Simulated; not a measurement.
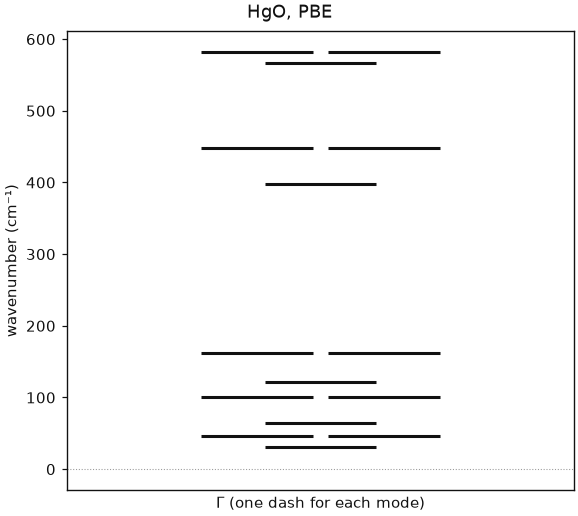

The plot gives the computed zone-centre optical phonon frequencies (the three acoustic modes are left out) for HgO, space group P3_121 (No. 152).

Starting cell:
```xyz
6
Lattice="3.7782 0.0000 0.0000 -1.8891 3.2720 0.0000 0.0000 0.0000 8.9814" Properties=species:S:1:pos:R:3 pbc="T T T"
Hg    0.4007    0.6940    4.4907
Hg   -1.4884    2.5780    1.4969
Hg    2.9769    0.0000    7.4845
O     1.0942    1.8952    0.0000
O    -0.7949    1.3768    5.9876
O     1.5898    0.0000    2.9938
```

Computed with an electronic-structure code: harmonic phonon frequencies at the zone centre with atoms at rest in the given cell, without the long-range term of polar modes, the three translations left out, imaginary frequencies are negative; plane waves with PAW datasets, Γ-centred k mesh. Level: PBE, no spin polarisation.

- wave cutoff: 420 eV
- k mesh: 9×9×4
- occupations: fixed
- volume relative to the relaxed cell: 0.98
- phonon method: linear response

**What do the frequencies say about stability?**

No frequency is imaginary, so the structure is stable to these displacements (zone-boundary modes weren't tested here).

**Where does the highest mode lie?**

The highest mode lies at 582.0 cm⁻¹ (without the field of polar modes).

**List the optical modes with their degeneracies.**

30.7, 45.8 (×2), 64.3, 100.0 (×2), 121.6, 161.7 (×2), 397.4, 448.2 (×2), 566.6, 582.0 (×2) cm⁻¹.

Limits of the calculation: odd k mesh can miss points on the zone edge.

Cost: the PBE phonon run behind this needed 8.9 min (wall time) on 2 threads (processor not recorded). The program was a development build.
